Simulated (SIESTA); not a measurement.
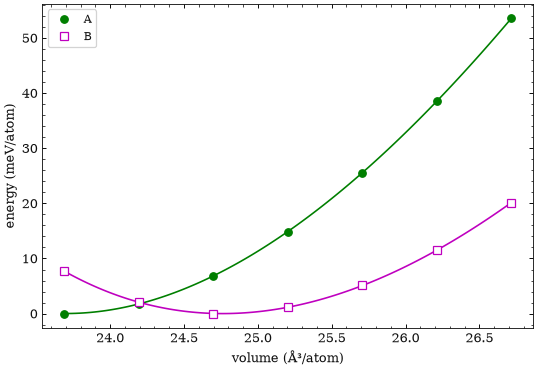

The figure compares two calculations of the energy against volume, each curve from its own zero. The first is for BaBrF, space group P4/nmm (No. 129).

The cell holds 6 atoms.

Calculation (SIESTA 5.4.2): DFT in numerical atomic orbitals with pseudopotentials, no spin polarisation; energies at scaled volumes of the given cell, shape and fractions fixed, counted from the fit's minimum, third-order Birch-Murnaghan fit. Level: LDA.

```
         setting                                                                     value
          k mesh                                                                     4×4×3
     occupations                                                               Fermi–Dirac
  smearing width                                                                   0.05 eV
      potentials  PseudoDojo 0.4 standard, converted to PSML, two zetas on semicore shells
program settings                                             basis DZP, mesh cutoff 800 Ry
```

In the second, the level changes from LDA to PBEsol.

Which of A and B is the second calculation, and what did the change do?

B. The equilibrium volume rises from 23.70 to 24.76 Å³/atom (+4.5 %) and the bulk modulus falls from 56.3 to 48.6 GPa (−14 %).

For LDA, limits of the calculation: the fit and the printed pressures may not fully agree, or the minimum may lie near the end of the range; mulliken charges of long orbitals; the atomic fractions, and in a volume scan the shape, are frozen while scaling, which makes layered, chain and framework solids too stiff.

For PBEsol, limits of the calculation: mulliken charges of long orbitals; the atomic fractions, and in a volume scan the shape, are frozen while scaling, which makes layered, chain and framework solids too stiff.

V0 and the bulk modulus come from third-order Birch–Murnaghan fits.

Wall times with 6 atoms in the input: LDA single point (7 runs), 65 to 71 s each; PBEsol single point (7 runs), 81 to 94 s each; LDA equation of state, 8 min; PBEsol equation of state, 10 min. They ran on one thread of Arm Neoverse V2 or Intel Xeon 6975P-C (Granite Rapids). The times give a sense of scale, and aren't a controlled comparison. The hosts were shared, so the times are rough.
